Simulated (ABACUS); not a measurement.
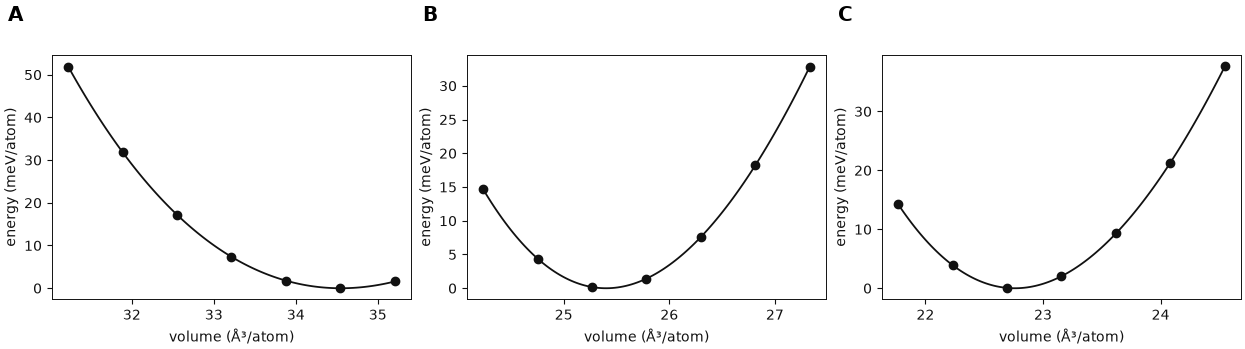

Each panel shows the energy against volume for one of these solids: HfS₂, P-3m1 (No. 164); HgTe, F-43m (No. 216); ZrSe₂, P-3m1 (No. 164).

How it was computed, with ABACUS 3.10.1: DFT in plane waves or numerical atomic orbitals with pseudopotentials, no spin polarisation; energies at scaled volumes of the given cell, shape and fractions fixed, counted from the fit's minimum, third-order Birch-Murnaghan fit. Level: PBEsol.

> Match the panels to the solids.

A is HgTe (energy from 0.00 meV/atom to 51.91 meV/atom, V0 34.55 Å³/atom, B0 42.2 GPa); B is ZrSe₂ (energy from 0.18 meV/atom to 32.86 meV/atom, V0 25.4 Å³/atom, B0 81.4 GPa); C is HfS₂ (energy from 0.06 meV/atom to 37.62 meV/atom, V0 22.76 Å³/atom, B0 97.8 GPa).

For HfS₂, limits of the calculation: shape and atomic fractions are frozen while scaling, which makes layered, chain and framework solids too stiff.

For HgTe, limits of the calculation: spin-orbit coupling left out, heavy elements.

For ZrSe₂, limits of the calculation: shape and atomic fractions are frozen while scaling, which makes layered, chain and framework solids too stiff.

Timing: 24 timed runs behind this (PBEsol equation of state; inputs of 2 to 3 atoms) took 12 s to 3.2 min of wall time each (median 16 s), on 4 MPI ranks of various Intel Xeon processors. Launch command: `OMP_NUM_THREADS=1 mpirun -np 4 abacus > log`. The hosts were shared with other jobs.
